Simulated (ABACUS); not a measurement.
**Ta$_{2}$N: single-point calculation at one volume of an equation of state (part 1 of 2)**

The run: single-point calculation at one volume of an equation of state of Ta$_{2}$N (3 atoms in the cell). Method and program: Kohn-Sham DFT of a periodic cell, PBE, PseudoDojo NC SR 0.4.1 PBE standard, no spin polarisation (ABACUS 3.10.1).

The structure derives from a Materials Project entry. It belongs to a series of runs on one base structure; here: volume scaled by 1.06.

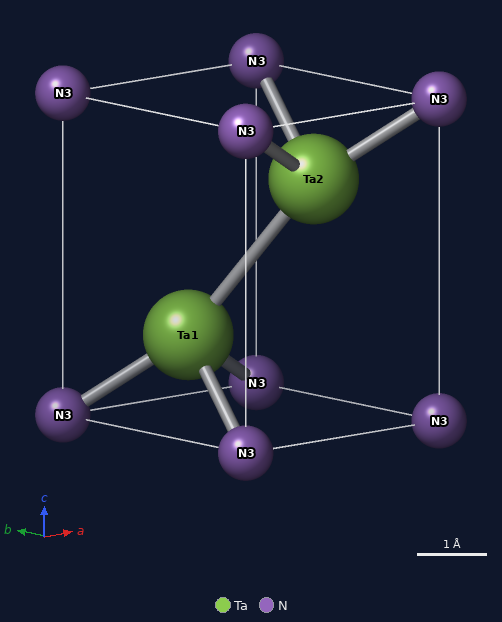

Fig. 1: The structure as given in the input (ball-and-stick view of the cell of the calculation, seen at an oblique angle; atoms are numbered from 1 in the order of the input). Near neighbours in the crystal (not all of them lie inside the picture): Ta has 3 N at 2.23 Å and 12 Ta at 3.05 to 3.17 Å; N has 6 Ta at 2.23 Å.

**Input**
```
INPUT_PARAMETERS
suffix              Ta2N
calculation         scf
basis_type          lcao
pseudo_dir          ./
orbital_dir         ./
symmetry            1
dft_functional      pbe
ecutwfc             100
pseudo_rcut         10
nspin               1
nbands              20
ks_solver           genelpa
smearing_method     fd
smearing_sigma      0.00367493
scf_thr             1e-07
scf_nmax            100
mixing_type         broyden
mixing_beta         0.7
cal_force           1
cal_stress          1
out_mul             1
```

**File STRU**
```
ATOMIC_SPECIES
Ta 180.9479 Ta.upf
N 14.0070 N.upf

NUMERICAL_ORBITAL
Ta_confined-atom_7au_2s1p1d.orb
N_confined-atom_6au_1s1p.orb

LATTICE_CONSTANT
1.8897261246

LATTICE_VECTORS
3.1739135059 0.0000000000 0.0000000000
-1.5869567530 2.7486897255 0.0000000000
0.0000000000 0.0000000000 4.9653523268

ATOMIC_POSITIONS
Direct

Ta
0.0
2
0.3333333333 0.6666666667 0.2547110000 1 1 1
0.6666666667 0.3333333333 0.7452890000 1 1 1

N
0.0
1
0.0000000000 0.0000000000 0.0000000000 1 1 1
```

**File KPT**
```
K_POINTS
0
Gamma
10 10 6 0 0 0
```

Hardware: 4 threads of INTEL XEON PLATINUM @ 2.10GHz (Emerald Rapids), 24 GiB of memory available, shared host.

Launched with:
```bash
OMP_NUM_THREADS=1 mpirun -np 4 abacus > log
```

**Output**
```
ABACUS v3.10.1

               Atomic-orbital Based Ab-initio Computation at UStc

 ------------------------------------------------------------------------------------

 READING GENERAL INFORMATION
                           global_out_dir = OUT.Ta2N/
                           global_in_card = INPUT
                               pseudo_dir = ./
                              orbital_dir = ./
                                    DSIZE = 4
                                    GSIZE = 1

 READING UNITCELL INFORMATION
                                    ntype = 2
                  lattice constant (Bohr) = 1.88973
              lattice constant (Angstrom) = 1

 READING ATOM TYPE 1
                               atom label = Ta
                      L=0, number of zeta = 2
                      L=1, number of zeta = 1
                      L=2, number of zeta = 1
             number of atom for this type = 2

 READING ATOM TYPE 2
                               atom label = N
                      L=0, number of zeta = 1
                      L=1, number of zeta = 1
             number of atom for this type = 1

                        TOTAL ATOM NUMBER = 3
DIRECT COORDINATES
    atom                   x                   y                   z     mag                  vx                  vy                  vz
taud_Ta1            0.3333333333        0.6666666667        0.2547110000  0.0000        0.0000000000        0.0000000000        0.0000000000
taud_Ta2            0.6666666667        0.3333333333        0.7452890000  0.0000        0.0000000000        0.0000000000        0.0000000000
taud_N1            0.0000000000        0.0000000000        0.0000000000  0.0000        0.0000000000        0.0000000000        0.0000000000

                          Volume (Bohr^3) = 292.326
                             Volume (A^3) = 43.3182

 Lattice vectors: (Cartesian coordinate: in unit of a_0)
             +3.17391                  +0                  +0
             -1.58696            +2.74869                  +0
                   +0                  +0            +4.96535
 Reciprocal vectors: (Cartesian coordinate: in unit of 2 pi/a_0)
            +0.315068           +0.181905                  -0
                   -0            +0.36381                  -0
                   +0                  -0           +0.201396
 The esolver type has been set to : ksdft_lcao

                PAO radial cut off (Bohr) = 10

 Read in pseudopotential file is Ta.upf
                     pseudopotential type = NC
          exchange-correlation functional = PBE
                 nonlocal core correction = 1
                        valence electrons = 13
                                     lmax = 3
                           number of zeta = 4
                     number of projectors = 8
                           L of projector = 0
                           L of projector = 0
                           L of projector = 1
                           L of projector = 1
                           L of projector = 2
                           L of projector = 2
                           L of projector = 3
                           L of projector = 3
                PAO radial cut off (Bohr) = 10

 Read in pseudopotential file is N.upf
                     pseudopotential type = NC
          exchange-correlation functional = PBE
                 nonlocal core correction = 1
                        valence electrons = 5
                                     lmax = 1
                           number of zeta = 2
                     number of projectors = 4
                           L of projector = 0
                           L of projector = 0
                           L of projector = 1
                           L of projector = 1
     initial pseudo atomic orbital number = 24

 SETUP THE ELECTRONS NUMBER
            electron number of element Ta = 13
      total electron number of element Ta = 26
             electron number of element N = 5
       total electron number of element N = 5
            AUTOSET number of electrons:  = 31
                           occupied bands = 16
                                   NLOCAL = 24
                                   NBANDS = 20
                                   NBANDS = 20
                                   NLOCAL = 24

%%%%%%%%%%%%%%%%%%%%%%%%%%%%%%%%%%%%%%%%%%%%%%%%%%%%%%%%%%%%%%%%%%%%%%%%%%%%%%%%%%%%%%%%%%%%%%%%%%%%%%%%%%
 Warning: the number of valence electrons in pseudopotential > 5 for Ta: [Xe] 4f14 5d3 6s2
 Pseudopotentials with additional electrons can yield (more) accurate outcomes, but may be less efficient.
 If you're confident that your chosen pseudopotential is appropriate, you can safely ignore this warning.
%%%%%%%%%%%%%%%%%%%%%%%%%%%%%%%%%%%%%%%%%%%%%%%%%%%%%%%%%%%%%%%%%%%%%%%%%%%%%%%%%%%%%%%%%%%%%%%%%%%%%%%%%%

 SETUP THE PLANE WAVE BASIS
 energy cutoff for charge/potential (unit:Ry) = 400
            fft grid for charge/potential = [ 40, 40, 60 ]
                        fft grid division = [ 5, 5, 3 ]
        big fft grid for charge/potential = [ 8, 8, 20 ]
                                     nbxx = 320
                                     nrxx = 24000

 SETUP PLANE WAVES FOR CHARGE/POTENTIAL
                    number of plane waves = 39473
                         number of sticks = 1003

 PARALLEL PW FOR CHARGE/POTENTIAL
     PROC   COLUMNS(POT)             PW
        1            251           9869
        2            250           9868
        3            251           9869
        4            251           9867
 --------------- sum -------------------
        4           1003          39473
                            number of |g| = 1723
                                  max |g| = 36.1742
                                  min |g| = 0.397073

----------- Double Check Mixing Parameters Begin ------------
mixing_type: broyden
mixing_beta: 0.7
mixing_gg0: 1
mixing_gg0_min: 0.1
mixing_ndim: 8
----------- Double Check Mixing Parameters End ------------

 LATTICE VECTORS: (CARTESIAN COORDINATE: IN UNIT OF A0)
             +3.17391                  +0                  +0
             -1.58696            +2.74869                  +0
                   +0                  +0            +4.96535
                       right hand lattice = 1
                                   NORM_A = 3.17391
                                   NORM_B = 3.17391
                                   NORM_C = 4.96535
                           ALPHA (DEGREE) = 90
                           BETA  (DEGREE) = 90
                           GAMMA (DEGREE) = 120

 The lattice vectors have been changed (STRU_SIMPLE.cif)

(for optimal symmetric configuration:)
                             BRAVAIS TYPE = 4
                     BRAVAIS LATTICE NAME = 04. Hexagonal cell
                                    ibrav = 4
                                    IBRAV = 4
                                  BRAVAIS = HEXAGONAL CELL
                       LATTICE CONSTANT A = 3.17391
                                C/A RATIO = 1.56443
Original cell was already a primitive cell.
                        ROTATION MATRICES = 24
              PURE POINT GROUP OPERATIONS = 12
                   SPACE GROUP OPERATIONS = 12
                                       C2 = 3
                                       C3 = 2
                                       C4 = 0
                                       C6 = 0
                                       S1 = 3
                                       S3 = 0
                                       S4 = 0
                                       S6 = 2
                              POINT GROUP = D_3d
                                       C2 = 3
                                       C3 = 2
                                       C4 = 0
                                       C6 = 0
                                       S1 = 3
                                       S3 = 0
                                       S4 = 0
                                       S6 = 2
               POINT GROUP IN SPACE GROUP = D_3d

 SETUP K-POINTS
                                    nspin = 1
                   Input type of k points = Monkhorst-Pack(Gamma)
                                   nkstot = 600
                       right hand lattice = 1
(for reciprocal lattice: )
                             BRAVAIS TYPE = 4
                     BRAVAIS LATTICE NAME = 04. Hexagonal cell
                                    ibrav = 4
                       right hand lattice = 1
(for k-lattice: )
                             BRAVAIS TYPE = 4
                     BRAVAIS LATTICE NAME = 04. Hexagonal cell
                                    ibrav = 4
                       right hand lattice = 1
                        ROTATION MATRICES = 24
                               nkstot_ibz = 72
K-POINTS REDUCTION ACCORDING TO SYMMETRY
     IBZ    DIRECT_X    DIRECT_Y    DIRECT_Z  WEIGHT  ibz2bz
       1  0.00000000  0.00000000  0.00000000  0.0017       0
       2 -0.10000000  0.10000000  0.00000000  0.0100       1
       3 -0.20000000  0.20000000  0.00000000  0.0100       2
       4 -0.30000000  0.30000000  0.00000000  0.0100       3
       5 -0.40000000  0.40000000  0.00000000  0.0100       4
       6  0.50000000  0.50000000  0.00000000  0.0050       5
       7 -0.10000000  0.20000000  0.00000000  0.0100      11
       8 -0.20000000  0.30000000  0.00000000  0.0200      12
       9 -0.30000000  0.40000000  0.00000000  0.0200      13
      10  0.50000000  0.40000000  0.00000000  0.0200      14
      11 -0.20000000  0.40000000  0.00000000  0.0100      22
      12  0.50000000  0.30000000  0.00000000  0.0200      23
      13  0.40000000  0.40000000  0.00000000  0.0100      24
      14  0.40000000  0.30000000  0.00000000  0.0100      33
      15  0.00000000  0.00000000  0.16666667  0.0033     100
      16 -0.10000000  0.10000000  0.16666667  0.0100     101
      17 -0.20000000  0.20000000  0.16666667  0.0100     102
      18 -0.30000000  0.30000000  0.16666667  0.0100     103
      19 -0.40000000  0.40000000  0.16666667  0.0100     104
      20  0.50000000  0.50000000  0.16666667  0.0100     105
      21  0.40000000 -0.40000000  0.16666667  0.0100     106
      22  0.30000000 -0.30000000  0.16666667  0.0100     107
      23  0.20000000 -0.20000000  0.16666667  0.0100     108
      24  0.10000000 -0.10000000  0.16666667  0.0100     109
      25 -0.10000000  0.20000000  0.16666667  0.0200     111
      26 -0.20000000  0.30000000  0.16666667  0.0200     112
      27 -0.30000000  0.40000000  0.16666667  0.0200     113
      28  0.50000000  0.40000000  0.16666667  0.0200     114
      29  0.40000000  0.50000000  0.16666667  0.0200     115
      30  0.40000000 -0.30000000  0.16666667  0.0200     116
[... 42 further k points ...]

                               nkstot now = 72
[... K-POINTS DIRECT COORDINATES: 72 rows ...]

           k-point number in this process = 72
       minimum distributed K point number = 72
[... stars of the k points ...]

[... K-POINTS CARTESIAN COORDINATES: 72 rows ...]

[... K-POINTS DIRECT COORDINATES: 72 rows ...]

 SETUP PLANE WAVES FOR WAVE FUNCTIONS
     energy cutoff for wavefunc (unit:Ry) = 100
              fft grid for wave functions = [ 40, 40, 60 ]
                    number of plane waves = 6801
                         number of sticks = 313

 PARALLEL PW FOR WAVE FUNCTIONS
     PROC   COLUMNS(POT)             PW
        1             78           1700
        2             76           1702
        3             80           1700
        4             79           1699
 --------------- sum -------------------
        4            313           6801

 SET NONLOCAL PSEUDOPOTENTIAL PROJECTORS
 SET NONLOCAL PSEUDOPOTENTIAL PROJECTORS
 max number of nonlocal projetors among all species is 8

 -------------------------------------------
 SELF-CONSISTENT
 -------------------------------------------

 SETUP SEARCHING RADIUS FOR PROGRAM TO SEARCH ADJACENT ATOMS
                  longest orb rcut (Bohr) = 7
   longest nonlocal projector rcut (Bohr) = 2.3
                     search radius (Bohr) = 18.6
              searching radius is (Bohr)) = 18.6
         searching radius unit is (Bohr)) = 1.89
                         PeriodicBoundary = 1
                        Radius(unit:lat0) = 9.84
                                   glayer = [ 5, 5, 3 ]
                             glayer_minus = [ 4, 4, 2 ]

Find the coordinate range of the input atom(unit:lat0).
                                  min_tau = [ -19, -11, -9.93 ]
                                  max_tau = [ 20.6, 12.8, 13.6 ]
                                BoxNumber = [ 9, 9, 5 ]

 SETUP EXTENDED REAL SPACE GRID FOR GRID INTEGRATION
                          real space grid = [ 40, 40, 60 ]
                 big cell numbers in grid = [ 8, 8, 20 ]
             meshcell numbers in big cell = [ 5, 5, 3 ]
                        extended fft grid = [ 11, 11, 15 ]
                dimension of extened grid = [ 31, 31, 51 ]
                            UnitCellTotal = 75
              Atom number in sub-FFT-grid = 3
    Local orbitals number in sub-FFT-grid = 24
                                ParaV.nnr = 7176
                                 init_chg = atomic

 LCAO ALGORITHM --------------- ION=   1  ELEC=   1--------------------------------

 Density error is 0.0765732521597
----------------------------------------------------------
     Energy           Rydberg                 eV
----------------------------------------------------------
 E_KohnSham     -280.7548906097      -3819.8662536586
 E_Harris       -280.0005321392      -3809.6026801253
 E_Fermi        1.3875091187         18.8780300417
----------------------------------------------------------

 LCAO ALGORITHM --------------- ION=   1  ELEC=   2--------------------------------

 Density error is 0.0904332156284
----------------------------------------------------------
     Energy           Rydberg                 eV
----------------------------------------------------------
 E_KohnSham     -280.8142272452      -3820.6735700022
 E_Harris       -282.1332494859      -3838.6197882641
 E_Fermi        1.3746218457         18.7026896971
----------------------------------------------------------

 LCAO ALGORITHM --------------- ION=   1  ELEC=   3--------------------------------

 Density error is 0.0131096447702
----------------------------------------------------------
     Energy           Rydberg                 eV
```
